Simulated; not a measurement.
Geometry relaxation of AgB$_{2}$

System: AgB$_{2}$ (P6/mmm, 3 atoms in the cell).
Method: DFT PBEsol, scalar-relativistic, plane waves, PAW, no spin polarisation.

The structure derives from an entry of the Crystallography Open Database. It belongs to a series of runs on one base structure; here: relaxed at 8 GPa.

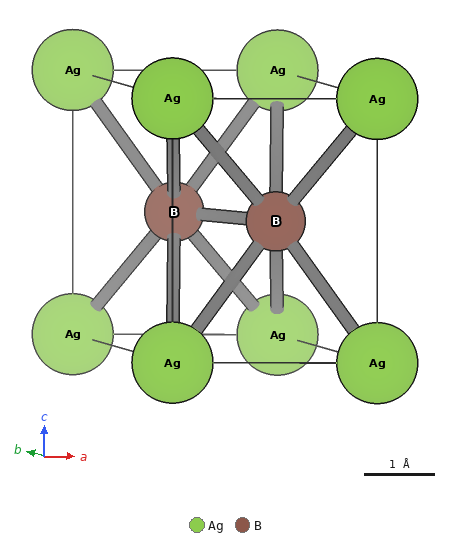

Figure 1. The structure as given in the input (ball-and-stick view of the cell of the calculation, seen at an oblique angle). An atom can appear more than once, as a periodic image.

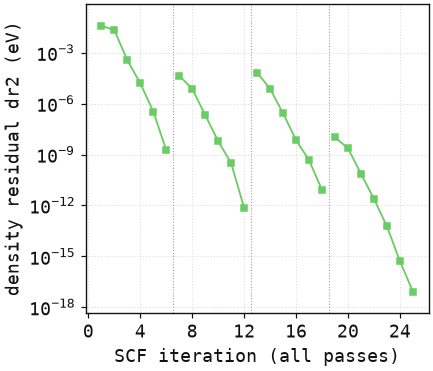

Figure 2. Convergence of the self-consistent field: density residual dr2 against the SCF iteration. The dotted lines part the SCF passes of the relaxation: geometry steps, rejected trials and re-solves on a re-selected basis. The passes take 6, 6, 6 and 7 iterations.

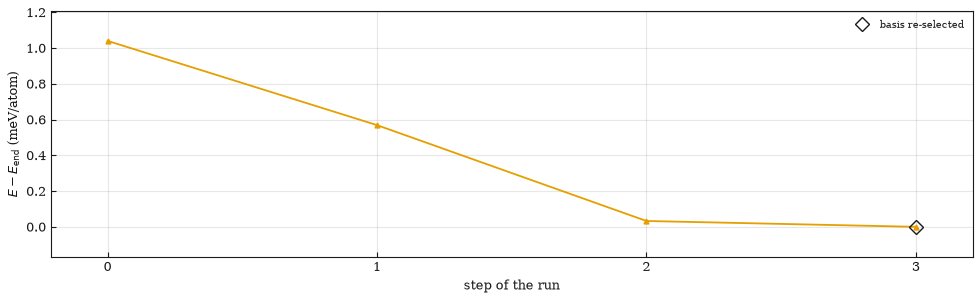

Figure 3. Progress of the relaxation, step by step (the first geometry is step 0 here and step 1 in the log). No atom moves by more than 0.005 Å relative to the cell. Over 2 geometry steps the energy falls by 1.0 meV per atom. All forces vanish by symmetry, so only the cell relaxes. Pressure: 8.57 GPa at the start and 7.96 GPa at the end. A last SCF at the same geometry on a re-selected plane-wave basis shifts the energy by next to nothing (0.0 meV per atom).

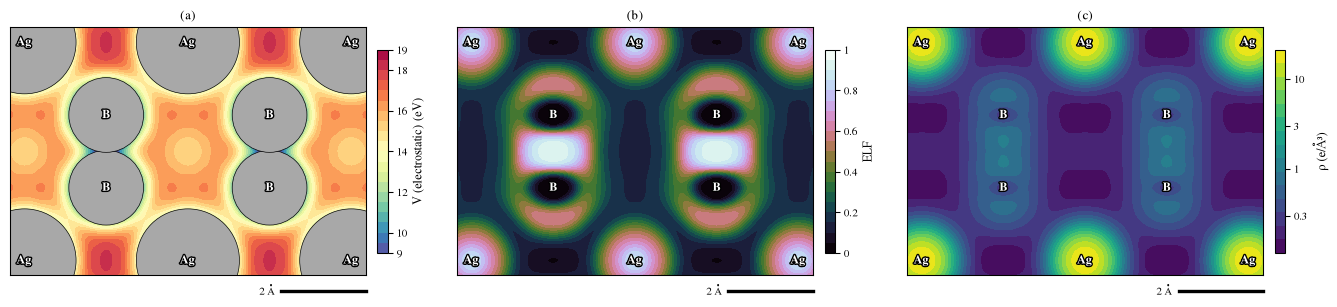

Figure 4. (a) electrostatic potential (local pseudopotential plus Hartree) felt by an electron; (b) ELF; (c) valence pseudo-density on the (110) plane of the conventional cell. Grey discs, where drawn, cover atomic cores. Ag–B (2.58 Å): ρ at the midpoint is about 0.28 e/Å³; the ELF peaks at about 0.50 in the valence shell of B, 0.8 Å from its nucleus, and drops to about 0.15 between the two atoms. Away from the nuclei the density in this plane falls to 0.12 e/Å³ at its lowest. The strong features right at Ag lie inside the PAW spheres (semicore, d or f shells) and say nothing about bonding. Outside the cores the potential energy rises away from the atoms and is highest about 1.7 Å from the nearest atoms; outside the discs it spans about 9 eV, and its zero is arbitrary. The fields are those of the smooth PAW valence density.

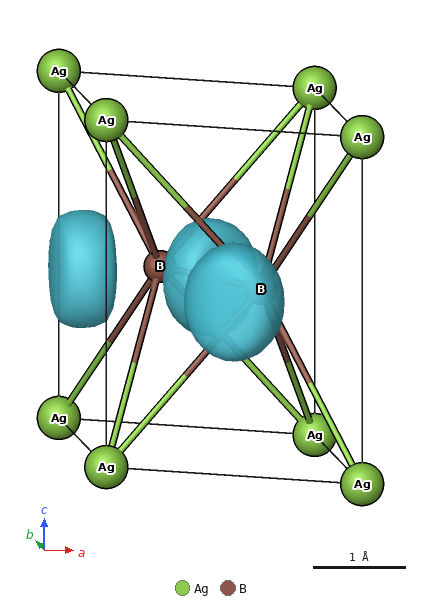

Figure 5. Isosurface of the electron localisation function at 0.75 (cyan), seen slightly off an axis. Only the valence region is drawn (cores and ρ < 0.01 e/Å³ removed). Sticks mark near contacts. The outline is the cell set on symmetry axes. Along the contacts the grid gives the following. Ag–B (2.58 Å): the ELF peaks at about 0.50 in the valence shell of B, 0.8 Å from its nucleus, and drops to about 0.15 between the two atoms.

The input and output of the run follow.

### Input
```yaml
crystal:
  lattice:
    - [2.96504569, 0.0, 0.0]
    - [-1.482522845, 2.5678048909, 0.0]
    - [0.0, 0.0, 3.8742142121]
  atoms:
    - { symbol: Ag, position: [0.0, 0.0, 0.0] }
    - { symbol: B, position: [0.3333333333, 0.6666666667, 0.5] }
    - { symbol: B, position: [0.6666666667, 0.3333333333, 0.5] }
basis:
  ecutwfc: 420
kpoints:
  mp_grid: { grid: [18, 18, 10] }
hamiltonian:
  xc: pbesol
scf:
  occupations: { method: gaussian, width: 0.1 }
output:
  forces: true
  stress: true
  eigenvalues: true
  write_density: true
  write_potential: true
  elf: true
  volumetric_format: npy
relax:
  adjacent_minimum: "off"
  f_tol: 0.008
  max_steps: 50
  cell: { stress_tol: 0.08, p_target: 8.0 }
```

Command:
```bash
dft run input.yaml --threads 1 --pin off --max-ram 2560MiB --backend cpu --events-out ev --progress --plain --runs-dir out
```

### Log
```
Engine: dft, aarch64-unknown-linux-gnu
Pseudopotentials: kind: paw
Pseudopotential: Ag, paw, valence charge 19, recommended cutoff 420 eV (normal), Ag.paw
Pseudopotential: B, paw, valence charge 3, recommended cutoff 420 eV (normal), B.paw
Functional definition: PBEsol
  exchange = pbesol_x
  correlation = pbesol_c
Crystal: 3 atoms, lattice volume = 29.497 Å³
Basis set: ecut = 420 eV, 565 PW (Γ), exchange–correlation on 40×40×54 points (8 copies of the dense FFT grid, shifted against one another)
Bands: 17, of which v1, the nominal top of the filled ones, is band 13 counted from 1 (12 counted from 0)
Symmetry: 24 space group operations
Space group: P6/mmm (ITA 191), of the structure as read, at distance tolerance 3.1e-5 Å
k-points: 222 of 3240
Non-local potential: Ag, projectors of the file, l = 0: 3, l = 1: 2, l = 2: 2, l = 3: 1
Non-local potential: B, projectors of the file, l = 0: 2, l = 1: 2, l = 2: 1
PAW form: soft (Blöchl's): semilocal exchange-correlation on the pseudo side does not see the compensation charge
PAW frozen core: Ag, regenerated for the run's functional, and the local potential with it (the file was generated under x = pbe(κ = 0.804, μ = 0.2195149727645171), c = pbe(β = 0.06672455060314922))
PAW frozen core: B, regenerated for the run's functional, and the local potential with it (the file was generated under x = pbe(κ = 0.804, μ = 0.2195149727645171), c = pbe(β = 0.06672455060314922))
PAW one-centre angular grid: Ag, 590 points (default); XC on 64 Gauss nodes
PAW one-centre angular grid: B, 110 points (default); XC on 64 Gauss nodes
Initial density: superposition of atomic densities (neutral atoms: chi_scale 0, normalization atom), corrected by the library's trained network
Initial wavefunctions: pseudopotential atomic-orbital guess
Functional: x = pbesol(κ = 0.804, μ = 0.12345679012345678), c = pbesol(β = 0.046)
SCF iter   1: F=—  HF=-7825.998114 eV  |F-HF|=—  |Δ(HF+E_count)|=         —  Δρ=1.04e-2  dr2=3.95e-2  ethr=1.77e-3  ⟨swp⟩=4.0  Hψ=15802  notcnv=0
preconditioner: auto → none  [metal: Δε(μ)=0.021 eV  Ē_g=11.430 eV  σ=0.100 eV  W_gap=0.12  n_scr=8 (ndim 8)  ℏωp=28.2 eV  f_vac=0.000  D(μ)=1.12/eV (n_scr^D=8)  sad-step TF]
SCF iter   2: F=—  HF=-7825.991340 eV  |F-HF|=—  |Δ(HF+E_count)|=   6.77e-3  Δρ=6.31e-3  dr2=2.14e-2  ethr=1.58e-4  ⟨swp⟩=1.0  Hψ=5550  notcnv=0
SCF iter   3: F=—  HF=-7825.984823 eV  |F-HF|=—  |Δ(HF+E_count)|=   6.52e-3  Δρ=1.42e-3  dr2=3.63e-4  ethr=8.57e-5  ⟨swp⟩=2.0  Hψ=4944  notcnv=0  defer=1
SCF iter   4: F=—  HF=-7825.984721 eV  |F-HF|=—  |Δ(HF+E_count)|=   1.02e-4  Δρ=2.67e-4  dr2=1.57e-5  ethr=1.45e-6  ⟨swp⟩=2.1  Hψ=6112  notcnv=0  defer=4
SCF iter   5: F=—  HF=-7825.984715 eV  |F-HF|=—  |Δ(HF+E_count)|=   6.45e-6  Δρ=4.04e-5  dr2=3.43e-7  ethr=6.30e-8  ⟨swp⟩=1.5  Hψ=4264  notcnv=0  defer=8
SCF iter   6: F=-7825.984715 eV  HF=-7825.984715 eV  |F-HF|=5.45e-10  |Δ(HF+E_count)|=   4.60e-8  Δρ=3.27e-6  dr2=1.78e-9  ethr=4.00e-10  ⟨swp⟩=8.8  Hψ=22795  notcnv=0
SCF 1 converged in 6 iterations: F = -7825.984715 eV  dr2 = 1.78e-9
  greatest PAW one-centre occupation: 1.001 electrons in one spin orbital (limit 2), on the Ag atom at site 0 (counted from 0), in its partial waves of l = 0
relax step   1: F+E_penalty+E_count = -7825.98471479 eV  Δ(F+E_penalty+E_count) = +0.000e0 eV  max|allowed force component| = 7.710e-17 eV/Å  Δτ_max = 0.0000 Å  P = +8.570 GPa  Ω = 29.497 Å³  (6 SCF iters, dr2 threshold 1.00e-7 eV, accepted)
Crystal: 3 atoms, lattice volume = 29.510 Å³
Initial density: handed on by an earlier stage of this run
Initial wavefunctions: those handed on with the density
iter 1 solved again at ethr=1.90e-7 eV; its pass at ethr=3.10e-3 eV (dr2=4.74e-5 eV) is discarded
SCF iter   1: F=—  HF=-7825.986145 eV  |F-HF|=—  |Δ(HF+E_count)|=         —  Δρ=5.09e-4  dr2=4.47e-5  ethr=1.90e-7  ⟨swp⟩=2.1  Hψ=20896  notcnv=0
preconditioner: auto → none  [metal: Δε(μ)=0.006 eV  Ē_g=11.396 eV  σ=0.100 eV  W_gap=0.03  n_scr=8 (ndim 8)  ℏωp=28.2 eV  f_vac=0.000  D(μ)=0.94/eV (n_scr^D=2)]
SCF iter   2: F=—  HF=-7825.986130 eV  |F-HF|=—  |Δ(HF+E_count)|=   1.51e-5  Δρ=2.21e-4  dr2=7.42e-6  ethr=1.79e-7  ⟨swp⟩=1.0  Hψ=3775  notcnv=0
iter 3 did not close the SCF: its close was put off for the readings that it lacked (scf_convergence_deferred on its scf_iter line)
SCF iter   3: F=-7825.986129 eV  HF=-7825.986129 eV  |F-HF|=1.56e-7  |Δ(HF+E_count)|=   1.35e-6  Δρ=3.48e-5  dr2=2.08e-7  ethr=2.97e-8  ⟨swp⟩=1.7  Hψ=5027  notcnv=0
iter 4 did not close the SCF: its close was put off for the readings that it lacked (scf_convergence_deferred on its scf_iter line)
SCF iter   4: F=-7825.986129 eV  HF=-7825.986129 eV  |F-HF|=1.28e-9  |Δ(HF+E_count)|=   5.78e-8  Δρ=7.78e-6  dr2=6.16e-9  ethr=8.34e-10  ⟨swp⟩=2.2  Hψ=6375  notcnv=0
iter 5 did not close the SCF: its close was put off for the readings that it lacked (scf_convergence_deferred on its scf_iter line)
SCF iter   5: F=-7825.986129 eV  HF=-7825.986129 eV  |F-HF|=1.36e-10  |Δ(HF+E_count)|=   2.06e-9  Δρ=1.22e-6  dr2=3.05e-10  ethr=2.46e-11  ⟨swp⟩=1.0  Hψ=3776  notcnv=0
SCF iter   6: F=-7825.986129 eV  HF=-7825.986129 eV  |F-HF|=1.82e-12  |Δ(HF+E_count)|=  7.09e-11  Δρ=7.26e-8  dr2=6.97e-13  ethr=1.22e-12  ⟨swp⟩=3.7  Hψ=16406  notcnv=0
SCF 2 converged in 6 iterations: F = -7825.986129 eV  dr2 = 6.97e-13
relax step   2: F+E_penalty+E_count = -7825.98612882 eV  Δ(F+E_penalty+E_count) = -1.414e-3 eV  max|allowed force component| = 8.635e-17 eV/Å  Δτ_max = 0.0000 Å  P = +8.255 GPa  Ω = 29.510 Å³  energy of the carried Pulay correction = -4.053e-5 eV  (6 SCF iters, dr2 threshold 3.00e-7 eV, accepted)
Crystal: 3 atoms, lattice volume = 29.542 Å³
iter 1 solved again at ethr=2.66e-7 eV; its pass at ethr=3.10e-3 eV (dr2=6.64e-5 eV) is discarded
SCF iter   1: F=—  HF=-7825.987762 eV  |F-HF|=—  |Δ(HF+E_count)|=         —  Δρ=3.80e-4  dr2=6.69e-5  ethr=2.66e-7  ⟨swp⟩=2.0  Hψ=20745  notcnv=0
preconditioner: auto → none  [metal: Δε(μ)=0.013 eV  Ē_g=11.394 eV  σ=0.100 eV  W_gap=0.07  n_scr=8 (ndim 8)  ℏωp=28.2 eV  f_vac=0.000  D(μ)=0.94/eV (n_scr^D=2)]
SCF iter   2: F=—  HF=-7825.987741 eV  |F-HF|=—  |Δ(HF+E_count)|=   2.15e-5  Δρ=1.32e-4  dr2=7.44e-6  ethr=2.66e-7  ⟨swp⟩=1.0  Hψ=3799  notcnv=0
iter 3 did not close the SCF: its close was put off for the readings that it lacked (scf_convergence_deferred on its scf_iter line)
SCF iter   3: F=-7825.987738 eV  HF=-7825.987739 eV  |F-HF|=2.30e-7  |Δ(HF+E_count)|=   2.43e-6  Δρ=2.85e-5  dr2=2.67e-7  ethr=2.98e-8  ⟨swp⟩=1.7  Hψ=4200  notcnv=0
iter 4 did not close the SCF: its close was put off for the readings that it lacked (scf_convergence_deferred on its scf_iter line)
SCF iter   4: F=-7825.987738 eV  HF=-7825.987738 eV  |F-HF|=3.04e-9  |Δ(HF+E_count)|=   6.91e-8  Δρ=7.05e-6  dr2=7.05e-9  ethr=1.07e-9  ⟨swp⟩=2.3  Hψ=5902  notcnv=0
iter 5 did not close the SCF: its close was put off for the readings that it lacked (scf_convergence_deferred on its scf_iter line)
SCF iter   5: F=-7825.987738 eV  HF=-7825.987738 eV  |F-HF|=1.82e-10  |Δ(HF+E_count)|=   1.06e-9  Δρ=1.68e-6  dr2=4.62e-10  ethr=2.82e-11  ⟨swp⟩=2.3  Hψ=5962  notcnv=0
SCF iter   6: F=-7825.987738 eV  HF=-7825.987738 eV  |F-HF|=9.09e-12  |Δ(HF+E_count)|=  2.00e-11  Δρ=1.84e-7  dr2=7.94e-12  ethr=1.85e-12  ⟨swp⟩=3.7  Hψ=16284  notcnv=0
SCF 3 converged in 6 iterations: F = -7825.987738 eV  dr2 = 7.94e-12
relax step   3: F+E_penalty+E_count = -7825.98773850 eV  Δ(F+E_penalty+E_count) = -1.610e-3 eV  max|allowed force component| = 1.496e-16 eV/Å  Δτ_max = 0.0000 Å  P = +7.956 GPa  Ω = 29.542 Å³  energy of the carried Pulay correction = -8.738e-5 eV  (6 SCF iters, dr2 threshold 3.00e-7 eV, accepted)
Initial wavefunctions: pseudopotential atomic-orbital guess (no wavefunctions were taken with the density)
iter 1 solved again at ethr=1.33e-9 eV; its pass at ethr=3.10e-3 eV (dr2=3.32e-7 eV) is discarded
SCF iter   1: F=—  HF=-7825.987842 eV  |F-HF|=—  |Δ(HF+E_count)|=         —  Δρ=1.73e-5  dr2=1.02e-8  ethr=1.33e-9  ⟨swp⟩=3.9  Hψ=28004  notcnv=0
preconditioner: auto → none  [metal: Δε(μ)=0.003 eV  Ē_g=11.385 eV  σ=0.100 eV  W_gap=0.02  n_scr=8 (ndim 8)  ℏωp=28.2 eV  f_vac=0.000  D(μ)=0.92/eV (n_scr^D=2)]
SCF iter   2: F=—  HF=-7825.987836 eV  |F-HF|=—  |Δ(HF+E_count)|=   5.94e-6  Δρ=8.58e-6  dr2=2.33e-9  ethr=4.07e-11  ⟨swp⟩=2.1  Hψ=5529  notcnv=0
iter 3 did not close the SCF: its close was put off for the readings that it lacked (scf_convergence_deferred on its scf_iter line)
SCF iter   3: F=-7825.987836 eV  HF=-7825.987836 eV  |F-HF|=3.82e-11  |Δ(HF+E_count)|=   5.61e-9  Δρ=6.94e-7  dr2=7.29e-11  ethr=9.32e-12  ⟨swp⟩=2.4  Hψ=5716  notcnv=0
iter 4 did not close the SCF: its close was put off for the readings that it lacked (scf_convergence_deferred on its scf_iter line)
SCF iter   4: F=-7825.987836 eV  HF=-7825.987836 eV  |F-HF|=9.09e-13  |Δ(HF+E_count)|=  9.09e-13  Δρ=1.53e-7  dr2=2.43e-12  ethr=1.00e-12  ⟨swp⟩=2.1  Hψ=5859  notcnv=0
iter 5 did not close the SCF: its close was put off for the readings that it lacked (scf_convergence_deferred on its scf_iter line)
SCF iter   5: F=-7825.987836 eV  HF=-7825.987836 eV  |F-HF|=9.09e-13  |Δ(HF+E_count)|=  9.09e-13  Δρ=2.67e-8  dr2=5.73e-14  ethr=1.00e-12  ⟨swp⟩=1.0  Hψ=3774  notcnv=0
iter 6 did not close the SCF: its close was put off for the readings that it lacked (scf_convergence_deferred on its scf_iter line)
SCF iter   6: F=-7825.987836 eV  HF=-7825.987836 eV  |F-HF|=1.82e-12  |Δ(HF+E_count)|=    0.00e0  Δρ=2.22e-9  dr2=5.17e-16  ethr=1.00e-12  ⟨swp⟩=1.0  Hψ=3774  notcnv=0
SCF iter   7: F=-7825.987836 eV  HF=-7825.987836 eV  |F-HF|=0.00e0  |Δ(HF+E_count)|=  1.82e-12  Δρ=2.22e-10  dr2=8.27e-18  ethr=1.00e-12  ⟨swp⟩=1.8  Hψ=8902  notcnv=0
SCF 4 converged in 7 iterations: F = -7825.987836 eV  dr2 = 8.27e-18
relax step   4: F+E_penalty+E_count = -7825.98783597 eV  Δ(F+E_penalty+E_count) = -9.748e-5 eV  max|allowed force component| = 1.511e-16 eV/Å  Δτ_max = 0.0000 Å  P = +7.959 GPa  Ω = 29.542 Å³  stress off target by 5.59e-2 GPa  SCF on the basis re-selected at this cell (its energy is not comparable with the rows above)  (7 SCF iters)
basis re-selected at this cell: Δ(F+E_penalty+E_count) = -9.748e-5 eV, ΔP = +0.003 GPa vs the last step (what re-selecting the basis moved, of the pressure what is left beyond the Pulay correction that the steps carried, after the strain that the cell walked since its last selection, with what the two solves' SCF thresholds leave and, on support functions, any second-order correction that the steps lacked; it is no measure of the basis error at this ecutwfc). This SCF's stress stands 5.59e-2 GPa from its target on what of the cell is left free (relax.cell.stress_tol is 8.00e-2 GPa) and its largest allowed force component is 1.51e-16 eV/Å (relax.f_tol is 8.00e-3 eV/Å): within both
SCF converged after 7 iterations
Free energy (F): -7825.987836 eV
Harris-Foulkes:  -7825.987836 eV  (|F-HF|=0.00e0)
Internal energy: -7825.983219 eV  (E = F + TS)
E sigma→0 (E₀):  -7825.985528 eV
Entropy (-TS):   -0.004617 eV (-1.539 meV/atom)
Fermi energy:    14.741464 eV
--- Per-component energies (eV) ---
  E_band       = -234.029218
  E_kinetic    = 623.388726
  E_local      = -2636.786895  (includes V_loc(G=0)·N_el)
  E_nonlocal   = 108.072930
  E_hartree    = 1199.096072
  E_xc         = -247.590412
  E_vxc        = -310.501042  (∫ρ·V_xc dr)
  E_paw        = -3985.635913  (= ΣΔE_a)
  E_vpaw       = -416.395376  (= ΣTr[D̂ρ^β])
  E_aug_tail   = 0.000293  (compensation charges beyond the density's cutoff)
  E_ewald      = -2886.880182
  E_core_change = 0.352161  (= ΣΔE_core)
  E_smearing   = -0.004617  (= −TS)
  E_closure    = -0.000000  (closes the sum)
  Σ components = -7825.987836   (vs F -7825.987836, Δ=0.00e0)
--- Forces (eV/Å), atoms counted from 1 ---
  atom   1  Ag     0.00000000    -0.00000000     0.00000000
  atom   2  B     -0.00000000    -0.00000000     0.00000000
  atom   3  B     -0.00000000     0.00000000     0.00000000
  max |Σ_I F_I| component: 3.70e-17 eV/Å
--- Stress (GPa, compression-positive) ---
        7.966010       0.000000       0.000000
        0.000000       7.966010       0.000000
        0.000000       0.000000       7.944060
  P = ⅓ Tr σ = 7.9587 GPa (79.587 kbar)
--- Band table (eV; the first three rows and the last of 222) ---
  k-point 0: bands = ["-77.4199", "-40.9112", "-40.9112", "-40.8926", "1.9893", "8.6145", "9.5778", "9.5778", "10.6441", "10.6441", "10.7352", "16.0525", "16.0525", "16.7959", "22.1244", "22.1244", "24.2327"]
  k-point 1: bands = ["-77.4199", "-40.9112", "-40.9112", "-40.8928", "2.0704", "8.4923", "9.5930", "9.5930", "10.4908", "10.6237", "10.6237", "16.0097", "16.0097", "17.3260", "22.2506", "22.2506", "24.1339"]
  k-point 2: bands = ["-77.4199", "-40.9112", "-40.9112", "-40.8934", "2.3031", "8.0694", "9.6336", "9.6336", "10.0799", "10.5711", "10.5711", "15.8974", "15.8974", "18.6509", "22.5981", "22.5981", "23.9347"]
  k-point 221: bands = ["-77.4114", "-40.9755", "-40.9755", "-40.8820", "6.7014", "6.7014", "9.3391", "9.3391", "9.3819", "10.5940", "12.5667", "12.5667", "15.2583", "15.2583", "18.2127", "27.1473", "27.1473"]
--- Relaxed structure (3 steps of the walk, 3 accepted, 1 SCFs on fresh bases) ---
  F+E_penalty+E_count = -7825.98783597 eV   max|allowed force component| = 1.511e-16 eV/Å   (the final SCF, on the basis selected at the relaxed cell)
  cell:  # Å, volume = 29.5417 Å³
    - [2.9737471425516264, -1.6171646824032555e-33, 0.0]
    - [-1.4868735712758132, 2.575340569881093, 0.0]
    - [0.0, 0.0, 3.8574150459603413]
  atoms:
    - { symbol: Ag, position: [-3.567715393273912e-35, -2.0834158467460984e-35, 0.0] }
    - { symbol: B, position: [0.3333333333333333, 0.6666666666666666, 0.49999999999999994] }
    - { symbol: B, position: [0.6666666666666666, 0.3333333333333333, 0.49999999999999994] }
```

### Trajectory as extended XYZ (Å, eV, eV/Å), 4 frames, from step=1 to step=4
```
3
Lattice="2.9650 0.0000 0.0000 -1.4825 2.5678 0.0000 0.0000 0.0000 3.8742" Properties=species:S:1:pos:R:3:forces:R:3 step=1 energy=-7825.98471 pressure_GPa=8.57
Ag    0.0000    0.0000    0.0000    0.0000   0.0000   0.0000
B     0.0000    1.7119    1.9371    0.0000   0.0000   0.0000
B     1.4825    0.8559    1.9371    0.0000   0.0000   0.0000
3
Lattice="2.9708 0.0000 0.0000 -1.4854 2.5728 0.0000 0.0000 0.0000 3.8610" Properties=species:S:1:pos:R:3:forces:R:3 step=2 energy=-7825.98613 pressure_GPa=8.25
Ag    0.0000    0.0000    0.0000    0.0000   0.0000   0.0000
B     0.0000    1.7152    1.9305    0.0000   0.0000   0.0000
B     1.4854    0.8576    1.9305    0.0000   0.0000   0.0000
3
Lattice="2.9737 0.0000 0.0000 -1.4869 2.5753 0.0000 0.0000 0.0000 3.8574" Properties=species:S:1:pos:R:3:forces:R:3 step=3 energy=-7825.98774 pressure_GPa=7.96
Ag    0.0000    0.0000    0.0000    0.0000   0.0000   0.0000
B     0.0000    1.7169    1.9287    0.0000   0.0000   0.0000
B     1.4869    0.8584    1.9287    0.0000   0.0000   0.0000
3
Lattice="2.9737 0.0000 0.0000 -1.4869 2.5753 0.0000 0.0000 0.0000 3.8574" Properties=species:S:1:pos:R:3:forces:R:3 step=4 energy=-7825.98784 pressure_GPa=7.96
Ag    0.0000    0.0000    0.0000    0.0000   0.0000   0.0000
B     0.0000    1.7169    1.9287    0.0000   0.0000   0.0000
B     1.4869    0.8584    1.9287    0.0000   0.0000   0.0000
```

### Results in brief

| quantity | value |
| --- | --- |
| outcome | converged |
| space group (tolerance 0.01 Å) | P6/mmm (191) |
| electrons treated | 25 |
| free energy | −7825.9878 eV |
| Fermi energy | 14.741 eV |
| gap on the k-point mesh | none (metallic) |
| pressure | 7.96 GPa |
| final volume | 29.54 Å³ |
| largest force (length of the vector) at the end | under 0.001 eV/Å |
| final cell | a = 2.974 Å, b = 2.974 Å, c = 3.857 Å, α = 90.00°, β = 90.00°, γ = 120.00° |
| hardware | 1 thread of Arm Neoverse V2, 24 GiB of memory available, shared host |
| wall time | 23 s |
| peak memory | 0.37 GiB |

### Notes

The cell was relaxed to the target pressure of the input; what is minimised is then the enthalpy E + pV.
